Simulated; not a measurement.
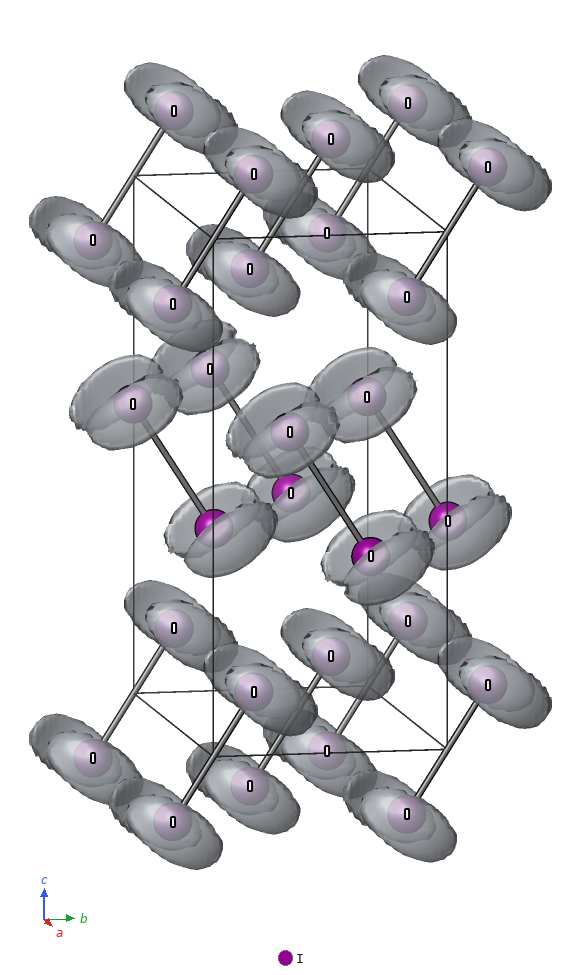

*I. Isosurface of the ELF at 0.8 (grey), seen slightly off an axis. Only the valence region is drawn (cores and ρ < 0.01 e/Å³ removed). Sticks mark near contacts.*

Space group Cmce.

These are results of DFT PBEsol, scalar-relativistic, plane waves, PAW, not measurements.

```yaml
crystal:
  lattice:
    - [7.50199, 0.00000, 0.00000]
    - [0.00000, 4.38706, 0.00000]
    - [0.00000, 0.00000, 9.63750]
  atoms:
    - { symbol: I, position: [0.00000, 0.17302, 0.12277] }
    - { symbol: I, position: [0.50000, 0.67302, 0.12277] }
    - { symbol: I, position: [0.00000, 0.32698, 0.62277] }
    - { symbol: I, position: [0.50000, 0.82698, 0.62277] }
    - { symbol: I, position: [0.00000, 0.82698, 0.87723] }
    - { symbol: I, position: [0.50000, 0.32698, 0.87723] }
    - { symbol: I, position: [0.00000, 0.67302, 0.37723] }
    - { symbol: I, position: [0.50000, 0.17302, 0.37723] }
```

### Describe the localisation domains.

At this value the surface marks out 16 lobes on I, pointing away from the bonds (lone pairs, which may merge into one lobe), counted in one cell of 8 atoms. Any copies at cell faces, edges or corners count once. Profiles from the grid: I–I (2.81 Å): the ELF reaches about 0.60 near the midpoint.

Timing: the PBEsol cell relaxation behind this (8 atoms in its input) took 1.8 min of wall time on one thread of Intel Xeon 6975P-C (Granite Rapids), with a peak memory of 1.2 GiB. The command was `dft run input.yaml --threads 1 --pin off --max-ram 2560MiB --backend cpu --events-out ev --progress --plain --runs-dir out`. The host was shared, and the program was a development build.
